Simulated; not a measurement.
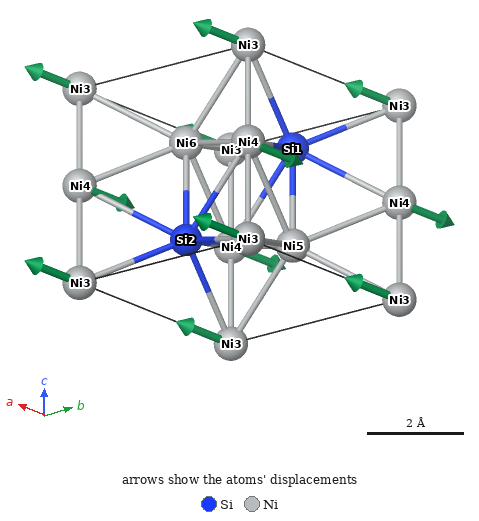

Normal modes of a crystal of SiNi2, space group P6₃/mmc (No. 194), at the zone centre. The optical levels lie at 122, 133 (×2), 149 (×2), 178, 204, 227 (×2), 276, 308, 393 (×2), 407 (×2) cm⁻¹. One mode is drawn. Displacements are drawn as green arrows; their common scale and sign are arbitrary. A ball-and-stick model of the cell of the calculation, seen from a free direction.

The calculation used DFT PBEsol, scalar-relativistic, plane waves, PAW. Settings: plane-wave cutoff 420 eV; k-point mesh 12 × 12 × 10; occupations gaussian; smearing width 0.15 eV; no spin polarisation.

**To which level does it belong?**

The level at 149 cm⁻¹. This is the E₂u mode (doubly degenerate; one member of the set is drawn), optical level 3 of 10, counted from below, silent by symmetry (neither infrared- nor Raman-active). The Si and Ni (2c) atoms stay at rest; atoms of one kind move against one another, with no net shift of their sublattice.

Limits of the set-up: an element that often carries a moment was run without spin polarisation.

The PBEsol phonon run behind this took 6 min (wall time) on 2 threads of Intel Xeon at 2.5 GHz (Skylake/Cascade Lake), with a peak memory of 1.3 GiB. Launch command: `dft run input.yaml --threads 2 --pin off --max-ram 5120MiB --backend cpu --events-out ev --progress --plain --runs-dir out`. The host was shared, so the time is rough. The program was a development build.
